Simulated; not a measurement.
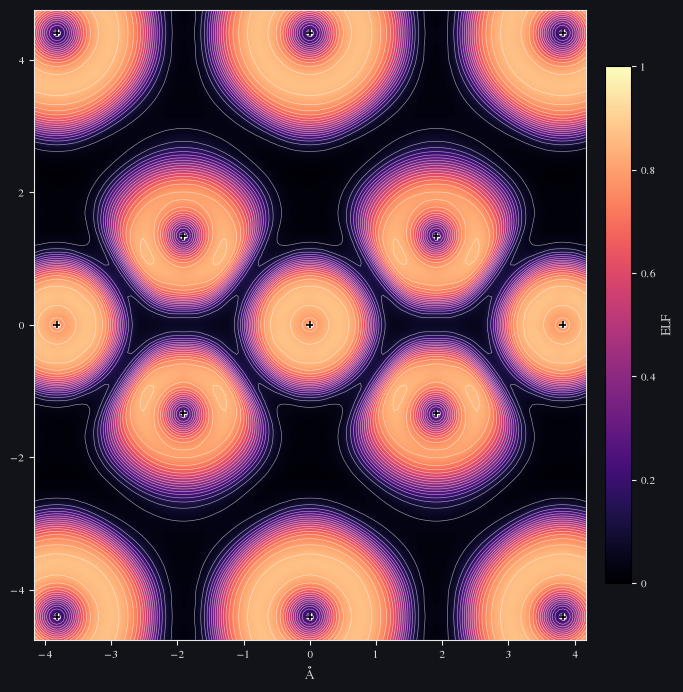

The electron localisation function on a plane through atoms (crosses mark nuclei in the plane).

The calculation used Kohn-Sham DFT of a periodic cell, PBEsol, built-in PAW.

Candidates:
A. MnPt$_{3}$, a = 3.90 Å, b = 3.90 Å, c = 3.90 Å, α = 90.00°, β = 90.00°, γ = 90.00°. Space group Pm-3m; computed pressure about −6 GPa in this cell; spin-polarised.
B. SiO$_{2}$, a = 4.98 Å, b = 4.98 Å, c = 6.90 Å, α = 90.00°, β = 90.00°, γ = 90.00°. Space group P4₃2₁2; a cell that goes back to a database of computed crystals (as listed there, or changed since), not necessarily the ambient phase; computed pressure about 2 GPa in this cell.
C. LuBi$_{2}$ClO$_{4}$, a = 3.82 Å, b = 3.82 Å, c = 8.81 Å, α = 90.00°, β = 90.00°, γ = 90.00°. Space group P4/mmm.

Q: Which system is this?

A: Candidate C: LuBi$_{2}$ClO$_{4}$ on the (100) plane of the conventional cell, which holds Lu, Cl and O. Lu–O (2.33 Å): the ELF peaks at about 0.85 in the valence shell of O, 0.6 Å from its nucleus, and drops to about 0.10 between the two atoms; no shared electron pair shows on this line.

Timing: 3 timed runs behind this (inputs of 4 to 12 atoms) needed 10 to 83 s of wall time each, on 2 to 4 threads of Intel Xeon at 2.5 GHz (Skylake/Cascade Lake). The hosts were shared, and the program was a development build.
